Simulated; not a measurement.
**MoS2: density, localisation and related maps**

Input file:

```
crystal:
  lattice:
    - [3.1487608385, 0.0, 0.0]
    - [-1.5743804192, 2.7269068766, 0.0]
    - [0.0, 0.0, 6.6941012984]
  atoms:
    - { symbol: Mo, position: [0.0, 0.0, 0.0] }
    - { symbol: S, position: [0.3333333333, 0.6666666667, 0.2341598121] }
    - { symbol: S, position: [0.3333333333, 0.6666666667, 0.7658401879] }
basis:
  ecutwfc: 420
kpoints:
  mp_grid: { grid: [12, 12, 4] }
hamiltonian:
  xc: pbe
  dispersion: d3bj
scf:
  occupations: { method: gaussian, width: 0.02 }
output:
  forces: true
  stress: true
  eigenvalues: true
  write_density: true
  write_potential: true
  elf: true
  volumetric_format: npy
relax:
  adjacent_minimum: "off"
  f_tol: 0.005
  max_steps: 80
  cell: { stress_tol: 0.05 }
```

Launched as:

```sh
dft run input.yaml --threads 4 --pin off --max-ram 10240MiB --backend cpu --events-out ev --progress --plain --runs-dir out
```

Below, planes, directions and counts refer to the conventional cell (a = 3.15 Å, b = 3.15 Å, c = 6.65 Å, α = 90.00°, β = 90.00°, γ = 120.00°).

The fields are those of the run's last geometry, not of the input's.

Space group P-6m2; a cell that goes back to a database of computed crystals (as listed there, or changed since), not necessarily the ambient phase; computed without spin polarisation.

Computed with an electronic-structure code, DFT PBE+D3(BJ), scalar-relativistic, plane waves, PAW.

The density is the valence pseudo-density of a PAW calculation; it isn't the true density close to the nuclei.

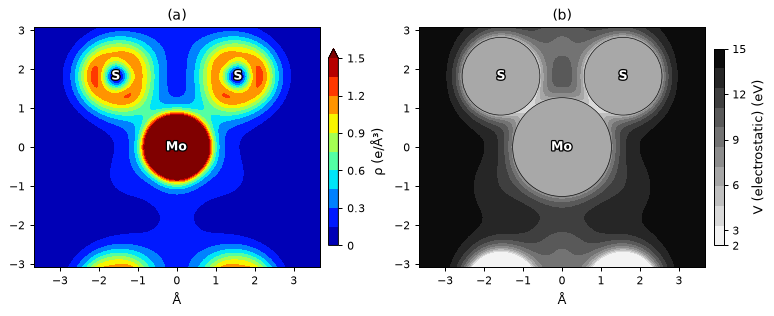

Figure 1. (a) valence electron density; (b) electrostatic potential energy of an electron on the (110) plane of the conventional cell. Grey discs cover the atomic cores in the potential map.

Describe what can be read from this map.

The plane passes through Mo and S nuclei.
Mo–S (2.40 Å): the density is about 0.61 e/Å³ at the midpoint.
Between the atoms the lowest density in this plane is 0.007 e/Å³.
Outside the cores the potential energy rises away from the atoms and is highest about 2.5 Å from the nearest atoms; its zero is arbitrary.

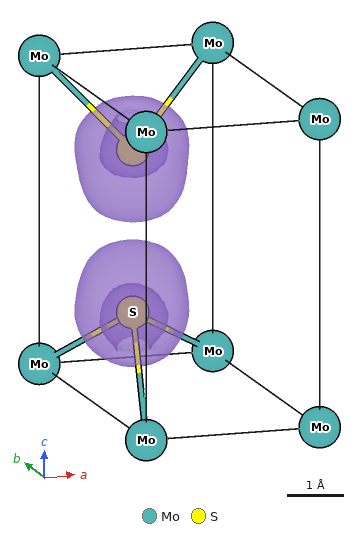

Figure 2. Isosurface of the ELF at 0.75 (purple), seen at an oblique angle. Only the valence region is drawn (cores and ρ < 0.01 e/Å³ removed). Sticks mark near contacts.

Identify the bonds, lone pairs and shells in this picture.

The surface consists of two regions wrapped around S (the valence shell of each), counted in one cell of 3 atoms. Any copies at cell faces, edges or corners count once. Along the contacts the grid gives the following. Mo–S (2.40 Å): the ELF peaks at about 0.85 in the valence shell of S, 0.8 Å from its nucleus, and is about 0.45 at the midpoint.

Does the calculation make it a metal, or give it a gap?

It is gapped, with a Kohn–Sham gap of 1.2 eV on the k-point mesh (the band edges may lie off the mesh, which would make the gap smaller).

Timing: a run of the PBE+D3(BJ) cell relaxation behind this (3 atoms in its input) took 2.6 s of wall time on 4 threads of AMD EPYC 9R45 (Zen 5), with a peak memory of 0.47 GiB. The host was shared with other jobs. The program was a development build.
